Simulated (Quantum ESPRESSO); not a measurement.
Band-structure run of AlN (part 2 of 2)

AlN (Fm-3m, 2 atoms in the cell); Kohn-Sham DFT of a periodic cell, LDA, GBRV 1.5 LDA, no spin polarisation (Quantum ESPRESSO 7.5); cutoff 612.26 eV, 11×11×11 k-mesh, fermi-dirac of 0.05 eV. The structure derives from a Materials Project entry.

Geometry of the input (Å; fractional positions):
```
0.0000  2.0345  2.0345
2.0345  0.0000  2.0345
2.0345  2.0345  0.0000
Al 0.5000  0.5000  0.5000
N  0.0000  0.0000  0.0000
```

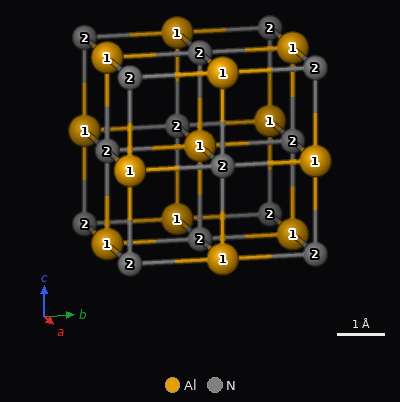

**Figure 1.** The structure (ball-and-stick view of the cell 4 times as large as that of the calculation, set on its symmetry axes, seen slightly off an axis; atoms are numbered from 1 in the order of the input). An atom can appear more than once, as a periodic image.

### Output, continued
```
     total energy              =     -27.00651998 Ry
     estimated scf accuracy    <       0.00000019 Ry

     iteration #  7     ecut=    45.00 Ry     beta= 0.50
     Davidson diagonalization with overlap
     ethr =  2.38E-09,  avg # of iterations =  2.0

     total energy              =     -27.00652001 Ry
     estimated scf accuracy    <          3.4E-09 Ry

     iteration #  8     ecut=    45.00 Ry     beta= 0.50
     Davidson diagonalization with overlap
     ethr =  4.19E-11,  avg # of iterations =  2.0

     End of self-consistent calculation

          k = 0.0000 0.0000 0.0000 (   561 PWs)   bands (ev):

    -6.6484  10.6209  10.6209  10.6209  16.0923  22.6032  22.6032  22.6032
    27.7597

          k = 0.0643 0.0643-0.0643 (   573 PWs)   bands (ev):

    -6.4796   9.7748  10.5257  10.5257  16.6211  21.8185  22.8415  22.8415
    26.4291

          k = 0.1286 0.1286-0.1286 (   573 PWs)   bands (ev):

    -5.9852   7.9233  10.2864  10.2864  17.3155  21.1417  23.0211  23.0211
    25.7092

          k = 0.1928 0.1928-0.1928 (   577 PWs)   bands (ev):

    -5.2095   5.8182  10.0030  10.0030  17.2495  21.6787  22.3632  22.3632
    26.7992

          k = 0.2571 0.2571-0.2571 (   583 PWs)   bands (ev):

    -4.2715   3.8824   9.7667   9.7667  16.8830  21.6462  21.6462  22.6550
    26.2981

          k = 0.3214 0.3214-0.3214 (   577 PWs)   bands (ev):

    -3.5003   2.5839   9.6354   9.6354  16.6539  21.2519  21.2519  23.2486
    26.1436

          k = 0.1286 0.0000-0.0000 (   569 PWs)   bands (ev):

    -6.4236   9.8493  10.3184  10.3184  16.8310  21.3039  23.0769  23.0769
    24.8695

          k = 0.1928 0.0643-0.0643 (   571 PWs)   bands (ev):

    -6.0381   8.4700  10.0005  10.1418  17.5824  20.4651  22.8864  23.4762
    24.2021

          k = 0.2571 0.1286-0.1286 (   577 PWs)   bands (ev):

    -5.3550   6.5270   9.6911   9.8324  17.8175  20.7261  21.6944  23.1994
    25.3466

          k = 0.3214 0.1928-0.1928 (   585 PWs)   bands (ev):

    -4.4614   4.5735   9.4506   9.4797  17.5089  20.8163  21.9300  22.4543
    26.6465

          k = 0.3857 0.2571-0.2571 (   583 PWs)   bands (ev):

    -3.5932   3.0449   9.1205   9.4136  17.2657  20.3644  21.8315  23.0106
    27.0349

          k =-0.2571-0.3857 0.3857 (   577 PWs)   bands (ev):

    -3.2885   2.5709   8.9205   9.5029  17.2266  20.3473  21.5332  23.3349
    27.1716

          k =-0.1928-0.3214 0.3214 (   584 PWs)   bands (ev):

    -3.8544   3.4788   8.8940   9.7267  17.3963  20.7537  21.6260  22.7687
    27.3883

          k =-0.1286-0.2571 0.2571 (   584 PWs)   bands (ev):

    -4.7742   5.2055   9.0591  10.0330  17.7232  21.4879  21.6750  22.1343
    26.2815

          k =-0.0643-0.1928 0.1928 (   572 PWs)   bands (ev):

    -5.6129   7.1742   9.4151  10.3372  17.8848  20.7266  22.4834  23.0202
    24.5836

          k =-0.0000-0.1286 0.1286 (   573 PWs)   bands (ev):

    -6.2024   8.8781   9.9662  10.5310  17.2733  21.0237  23.0673  23.1839
    24.6792

          k = 0.2571 0.0000-0.0000 (   572 PWs)   bands (ev):

    -5.7671   8.2413   9.6071   9.6071  18.0862  19.3157  22.0405  24.1822
    24.1822

          k = 0.3214 0.0643-0.0643 (   576 PWs)   bands (ev):

    -5.1948   6.9417   9.1962   9.2459  18.2280  18.9598  21.1870  24.4085
    25.0433

          k = 0.3857 0.1286-0.1286 (   579 PWs)   bands (ev):

    -4.3882   5.2964   8.5985   9.0136  17.8121  19.6709  20.9240  23.8515
    26.0590

          k = 0.4500 0.1928-0.1928 (   581 PWs)   bands (ev):

    -3.5206   3.8006   7.9797   8.9590  17.6026  19.8016  21.8903  23.1114
    26.8644

          k =-0.1928-0.4500 0.4500 (   578 PWs)   bands (ev):

    -3.0058   3.0256   7.5158   9.0909  17.7338  19.7205  22.5546  22.8447
    27.6466

          k =-0.1286-0.3857 0.3857 (   582 PWs)   bands (ev):

    -3.2913   3.4740   7.3064   9.3821  18.1783  19.8442  22.3031  22.5714
    28.7786

          k =-0.0643-0.3214 0.3214 (   583 PWs)   bands (ev):

    -4.1040   4.8008   7.4505   9.7656  18.7561  20.3190  21.3878  22.3958
    26.5537

          k = 0.0000-0.2571 0.2571 (   580 PWs)   bands (ev):

    -4.9555   6.2059   8.1601  10.1304  18.8434  20.3689  21.3426  22.7857
    24.9223

          k = 0.3857 0.0000-0.0000 (   576 PWs)   bands (ev):

    -4.7430   6.4528   8.8290   8.8290  17.5958  17.6740  21.6494  25.3927
    25.3927

          k = 0.4500 0.0643-0.0643 (   581 PWs)   bands (ev):

    -4.0549   5.4117   8.2087   8.5503  16.9297  17.6386  22.0131  25.4171
    26.0691

          k = 0.5143 0.1286-0.1286 (   578 PWs)   bands (ev):

    -3.2682   4.3753   7.1870   8.4660  16.6177  18.7117  22.1564  24.7522
    26.5780

          k =-0.1286-0.5143 0.5143 (   574 PWs)   bands (ev):

    -2.6900   3.7473   6.2344   8.5907  16.7457  20.0030  22.3689  23.9925
    26.6835

          k =-0.0643-0.4500 0.4500 (   579 PWs)   bands (ev):

    -2.7222   3.9236   5.6871   8.9017  17.3087  20.7152  22.2907  23.3506
    27.2138

          k =-0.0000-0.3857 0.3857 (   574 PWs)   bands (ev):

    -3.3275   4.5001   6.0187   9.3333  18.2280  20.9106  21.3171  22.8369
    27.8006

          k = 0.5143 0.0000-0.0000 (   576 PWs)   bands (ev):

    -3.5103   4.7438   8.2171   8.2171  15.9465  16.5486  23.0244  26.4226
    26.4226

          k = 0.5785 0.0643-0.0643 (   581 PWs)   bands (ev):

    -2.8801   4.0537   7.5072   8.0816  15.6353  16.7951  23.4270  26.2877
    26.7518

          k =-0.0643-0.5785 0.5785 (   579 PWs)   bands (ev):

    -2.4074   3.8378   6.2001   8.1671  15.7953  18.2610  23.3901  25.4776
    26.5716

          k =-0.0000-0.5143 0.5143 (   584 PWs)   bands (ev):

    -2.3550   4.3230   4.9730   8.4591  16.3629  20.0480  22.8981  24.4547
    26.3274

          k = 0.6428-0.0000 0.0000 (   584 PWs)   bands (ev):

    -2.4887   3.4987   7.8879   7.8879  14.9596  15.9801  24.1021  27.0595
    27.0595

          k =-0.0000-0.6428 0.6428 (   586 PWs)   bands (ev):

    -2.2997   3.4179   7.2578   7.9180  15.1612  16.5194  24.0884  26.6558
    26.9519

          k = 0.2571 0.1286 0.0000 (   573 PWs)   bands (ev):

    -5.5580   7.4413   9.1545  10.0319  18.3173  19.8020  21.7664  23.9739
    24.2567

          k = 0.3214 0.1928-0.0643 (   580 PWs)   bands (ev):

    -4.8095   5.8681   8.4749   9.7514  18.5099  20.3196  20.6820  23.3482
    25.4869

          k = 0.3857 0.2571-0.1286 (   580 PWs)   bands (ev):

    -3.9161   4.1956   8.1148   9.4059  18.2396  19.8686  21.7088  22.7280
    26.9483

          k =-0.2571-0.3857 0.5143 (   580 PWs)   bands (ev):

    -3.1982   3.0324   7.9687   9.1753  18.0961  19.4302  22.2724  22.9015
    28.1103

          k = 0.3857 0.1286-0.0000 (   582 PWs)   bands (ev):

    -4.5601   5.9972   8.2843   9.0725  18.1903  18.4791  21.0504  24.6792
    25.5703

          k = 0.4500 0.1928-0.0643 (   582 PWs)   bands (ev):

    -3.7511   4.8190   7.4893   8.7163  17.8530  19.2294  21.0189  24.2101
    26.4944

          k =-0.1928-0.4500 0.5785 (   579 PWs)   bands (ev):

    -3.0040   3.7758   6.8910   8.5227  17.7834  19.7285  21.6924  23.6251
    27.2086

          k =-0.1286-0.3857 0.5143 (   575 PWs)   bands (ev):

    -2.7632   3.4801   6.5211   8.6261  18.0876  19.6760  22.4116  23.1250
    27.8719

          k =-0.0643-0.3214 0.4500 (   575 PWs)   bands (ev):

    -3.2404   4.1583   6.5071   8.9690  18.7344  19.6583  21.4435  23.2280
    27.7194

          k = 0.0000-0.2571 0.3857 (   580 PWs)   bands (ev):

    -4.0473   5.1445   7.1423   9.4131  19.6023  19.6776  20.1298  23.3495
    26.2806

          k = 0.5143 0.1286 0.0000 (   582 PWs)   bands (ev):

    -3.3782   4.6626   7.6088   8.1232  16.6700  17.5057  22.4223  25.4532
    26.6345

          k =-0.1286-0.5143 0.6428 (   583 PWs)   bands (ev):

    -2.7192   4.1279   6.5540   7.8905  16.7394  18.6164  22.4152  24.7675
    27.1125

          k =-0.0643-0.4500 0.5785 (   581 PWs)   bands (ev):

    -2.3997   4.1415   5.4577   8.0368  17.0812  20.0883  22.3345  23.7993
    27.1944

          k = 0.0000-0.3857 0.5143 (   580 PWs)   bands (ev):

    -2.6333   4.4363   5.1884   8.4401  17.7704  20.7145  21.6838  23.4217
    27.7602

          k =-0.0643-0.5785 0.7071 (   585 PWs)   bands (ev):

    -2.4299   3.6864   7.2479   7.5495  15.7733  17.0017  23.6806  25.7620
    27.2722

          k =-0.0000-0.5143 0.6428 (   586 PWs)   bands (ev):

    -2.2476   3.8740   6.1028   7.6141  16.3341  18.4077  23.3641  24.6001
    27.3389

          k =-0.1928-0.4500 0.7071 (   577 PWs)   bands (ev):

    -3.0347   4.4617   6.3740   8.1529  18.2516  19.6240  20.7618  24.1310
    27.3997

          k =-0.1286-0.3857 0.6428 (   579 PWs)   bands (ev):

    -2.5104   4.1884   5.7348   7.7301  18.2988  20.0928  21.3663  23.4513
    28.2233

          k =-0.0643-0.4500 0.7071 (   578 PWs)   bands (ev):

    -2.3054   4.2227   5.9691   7.0677  17.5360  19.2992  22.2006  23.7431
    28.0158

          k = 0.0000-0.3857 0.6428 (   587 PWs)   bands (ev):

    -2.2272   4.7552   5.0428   7.0872  18.0726  20.5289  21.7145  22.7368
    28.5356

     the Fermi energy is    13.3418 ev

!    total energy              =     -27.00652002 Ry
     estimated scf accuracy    <          4.4E-11 Ry
     smearing contrib. (-TS)   =      -0.00000000 Ry
     internal energy E=F+TS    =     -27.00652002 Ry

     The total energy is F=E-TS. E is the sum of the following terms:
     one-electron contribution =       2.87400340 Ry
     hartree contribution      =       4.50371275 Ry
     xc contribution           =      -9.85980136 Ry
     ewald contribution        =     -24.52443480 Ry

     convergence has been achieved in   8 iterations

     Forces acting on atoms (cartesian axes, Ry/au):

     atom    1 type  1   force =     0.00000000    0.00000000    0.00000000
     atom    2 type  2   force =    -0.00000000   -0.00000000   -0.00000000

     Total force =     0.000000     Total SCF correction =     0.000000

     Computing stress (Cartesian axis) and pressure

          total   stress  (Ry/bohr**3)                   (kbar)     P=      -97.38
  -0.00066196  -0.00000000  -0.00000000          -97.38       -0.00       -0.00
   0.00000000  -0.00066196   0.00000000            0.00      -97.38        0.00
  -0.00000000  -0.00000000  -0.00066196           -0.00       -0.00      -97.38

=------------------------------------------------------------------------------=
   JOB DONE.
=------------------------------------------------------------------------------=
```

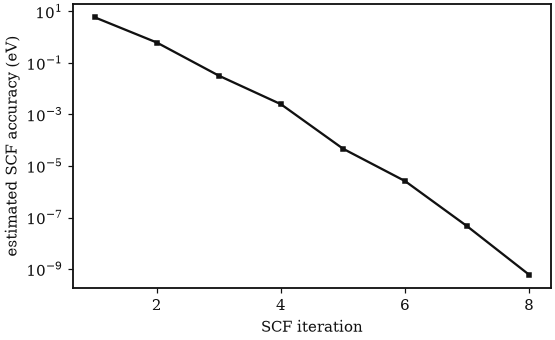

**Figure 2.** Convergence of the self-consistent field: estimated SCF accuracy against the iteration. The field takes 8 iterations in all.

### Summary

```json
{"quantity": "outcome", "value": "converged"}
{"quantity": "space group (tolerance 0.01 Å)", "value": "Fm-3m (225)"}
{"quantity": "electrons treated", "value": "8"}
{"quantity": "free energy", "value": "−367.4424 eV"}
{"quantity": "Fermi energy", "value": "13.342 eV"}
{"quantity": "gap on the k-point mesh", "value": "4.34 eV"}
{"quantity": "gap on the band path", "value": "4.21 eV"}
{"quantity": "pressure", "value": "−9.74 GPa"}
{"quantity": "largest force (length of the vector)", "value": "under 0.001 eV/Å"}
{"quantity": "hardware", "value": "2 threads of Intel Xeon (Granite Rapids), 192 GiB of memory available, shared host"}
{"quantity": "wall time", "value": "6.3 s (CPU time 11 s)"}
{"quantity": "peak memory", "value": "0.16 GiB"}
```

The cell is under a tension of 9.7 GPa at this level, so it is not at its equilibrium volume.
